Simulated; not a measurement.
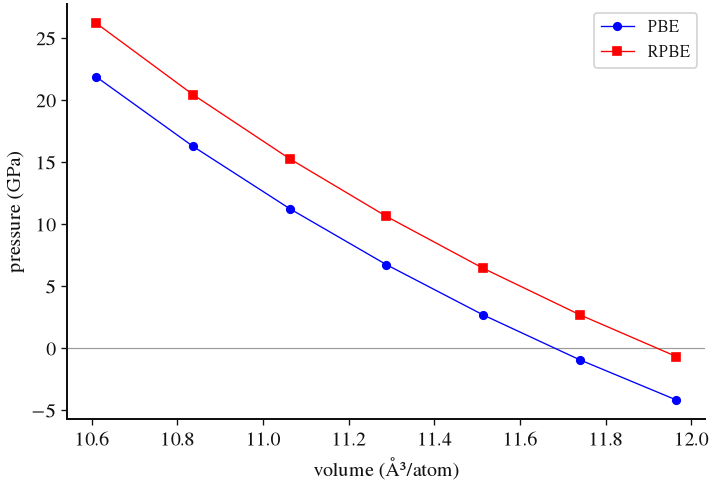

How it was computed, with an electronic-structure code: plane-wave DFT, collinear spins; energies at scaled volumes of the given cell, shape and fractions fixed, counted from the fit's minimum, third-order Birch-Murnaghan fit. All runs: collinear spin.

| setting | value |
| --- | --- |
| k mesh | 9×8×6 |
| occupations | Fermi–Dirac |
| smearing width | 0.05 eV |

Caption: Pressure against volume, with one curve for each functional, for SiNi (space group Pmmn).

Settings that differ: PBE: density cutoff 5600 eV, wave cutoff 1400 eV, potentials NC; RPBE: density cutoff 1680 eV, wave cutoff 420 eV, potentials built-in PAW.

The fitted equilibrium volumes, smallest first, are PBE 11.677, RPBE 11.916 Å³/atom. The fitted bulk moduli, smallest first, are RPBE 172.8, PBE 182.9 GPa. For PBE, the pressure falls from 21.84 GPa at volume 10.61 Å³/atom to −4.20 GPa at 11.97 Å³/atom, and changes sign near 11.68 Å³/atom. For RPBE, the pressure falls from 26.16 GPa at volume 10.61 Å³/atom to −0.70 GPa at 11.97 Å³/atom, and changes sign near 11.92 Å³/atom.

Limits of the calculation: the functional was run on potentials made for another functional (RPBE); the atomic fractions, and in a volume scan the shape, are frozen while scaling, which makes layered, chain and framework solids too stiff.

Wall times with 4 atoms in the input: RPBE single point (7 runs), 9.7 to 12 s each; PBE single point (7 runs), 38 to 54 s each; RPBE equation of state, 76 s; PBE equation of state, 5.1 min. They ran on 2 threads of Arm Neoverse V2. The times give a sense of scale, and aren't a controlled comparison. The hosts were shared, and the program was a development build.
